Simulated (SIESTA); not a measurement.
**Energy of MgB$_{2}$ along an even scaling of the cell**

System: MgB$_{2}$ (P6/mmm, 3 atoms in the cell).
Method: Kohn-Sham DFT of a periodic cell, PBE, PseudoDojo 0.4 standard, converted to PSML, no spin polarisation (SIESTA 5.4.2).

The 7 runs differ only in the geometry, by an even scaling of the cell at fixed fractional positions. The structure derives from an entry of the Crystallography Open Database.

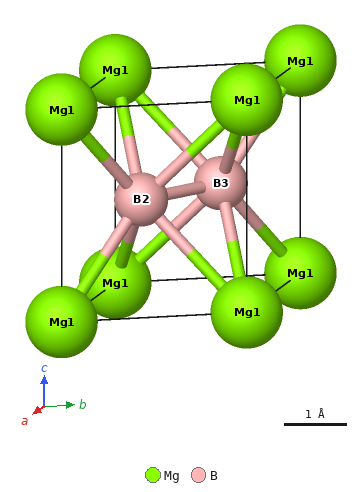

Figure 1. The structure of run 4 (ball-and-stick view of the cell of the calculation, seen slightly off an axis; atoms are numbered from 1 in the order of the input).

**Input file of run 4**
```
SystemName                      MgB2
SystemLabel                     MgB2
NumberOfSpecies                 2
NumberOfAtoms                   3
%block ChemicalSpeciesLabel
  1  12 Mg
  2   5 B
%endblock ChemicalSpeciesLabel

UseStructFile                   true

%block kgrid.MonkhorstPack
   10   0   0  0.0
    0  10   0  0.0
    0   0   8  0.0
%endblock kgrid.MonkhorstPack
XC.Functional                   GGA
XC.Authors                      PBE
PAO.BasisSize                   DZP
PAO.EnergyShift                 0.002 Ry
Mesh.Cutoff                     800 Ry
OccupationFunction              FD
ElectronicTemperature           0.05 eV
MaxSCFIterations                120
SCF.MustConverge                false
SCF.Mixer.Method                Pulay
SCF.Mixer.Weight                0.25
SCF.Mixer.History               8
SCF.DM.Tolerance                5.0e-05
SCF.H.Tolerance                 1.0e-03 eV
WriteForces                     true
Charge.Mulliken                 end
```

**File MgB2.STRUCT_IN of run 4**
```
   3.0850000000     0.0000000000     0.0000000000
  -1.5425000000     2.6716883707     0.0000000000
   0.0000000000     0.0000000000     3.5230000000
3
1  12    0.0000000000     0.0000000000     0.0000000000
2   5    0.6666666667     0.3333333333     0.5000000000
2   5    0.3333333333     0.6666666667     0.5000000000
```

Command:
```bash
siesta < MgB2.fdf > MgB2.out 2>&1
```

Run 3 differs from it as follows:
```diff
-   3.0850000000     0.0000000000     0.0000000000
-  -1.5425000000     2.6716883707     0.0000000000
-   0.0000000000     0.0000000000     3.5230000000
+   3.0642946782     0.0000000000     0.0000000000
+  -1.5321473391     2.6537570360     0.0000000000
+   0.0000000000     0.0000000000     3.4993549923
```

**Results, with one run withheld**

```tsv
run	volume per atom (Å³)	free energy per atom, from the lowest run given (meV)	pressure (GPa)
1	9.098	37.88	14.97
2	9.292	22.16	11.16
3	9.485	?	?
4	9.679	3.40	4.44
5	9.873	0.00	1.30
6	10.066	0.13	−1.41
7	10.260	3.27	−3.75
```

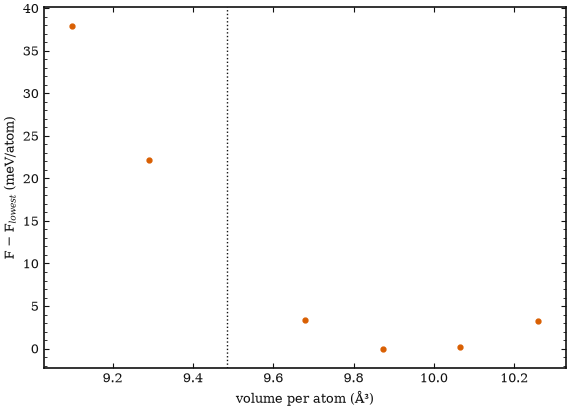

Figure 2. Free energy per atom of the runs given; the dotted line marks run 3.

What should run 3 give?

A cubic polynomial in V^(−2/3) (the Birch–Murnaghan form), fitted to the 6 runs given, misses them by at most 0.09 meV per atom. With x = V^(−2/3) − 0.21991 Å⁻², it reads F = 3.009 + 1697.8 x + 2.0968e+05 x² − 4.8695e+05 x³ (meV per atom). At run 3 it gives 10.76 meV per atom, and the run itself gives 10.76. The slope of the fit gives a pressure −dF/dV of 7.67 GPa there, and the run prints 7.75 GPa. The two needn't agree exactly: the fit is approximate, and the printed stress carries an error of its own. The fit has its minimum at 9.967 Å³ per atom, where V d²F/dV² gives 144 GPa. Cell shape and fractional positions are held, so this is the stiffness under even scaling; the relaxed bulk modulus wasn't computed.

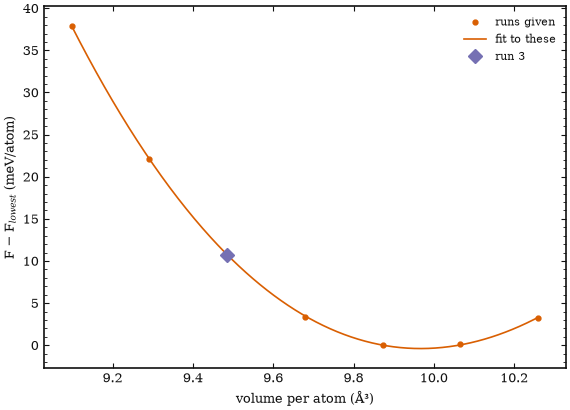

Figure 3. The fit and the withheld run.

**Some lines of the output (run 3)**
```
[...]
outcell: Cell volume (Ang**3)        :     28.4564
stepf: Fermi-Dirac step function
siesta: Etot    =     -1774.172127
siesta: FreeEng =     -1774.176202
        iscf     Eharris(eV)        E_KS(eV)     FreeEng(eV)     dDmax    Ef(eV) dHmax(eV)
siesta: E_KS(eV) =            -1775.6569
siesta: E_KS - E_eggbox =     -1775.6569
siesta: Etot    =     -1775.656940
siesta: FreeEng =     -1775.662852
siesta:         Fermi =      -6.846264
siesta: Cell volume =         28.456382 Ang**3
    Orbital volume contribution        =           3.445498 eV
```

Notes: Points of doubt noted for this run: mulliken charges of long orbitals. With a small basis of atomic orbitals these values can differ much from converged plane-wave results.

Cost: 7 timed runs behind this (PBE single point; inputs of 3 atoms) took 84 s to 1.8 min of wall time each (median 1.7 min), on one thread of Intel Xeon Gold 6455B (Sapphire Rapids). The hosts were shared, so the times are rough.
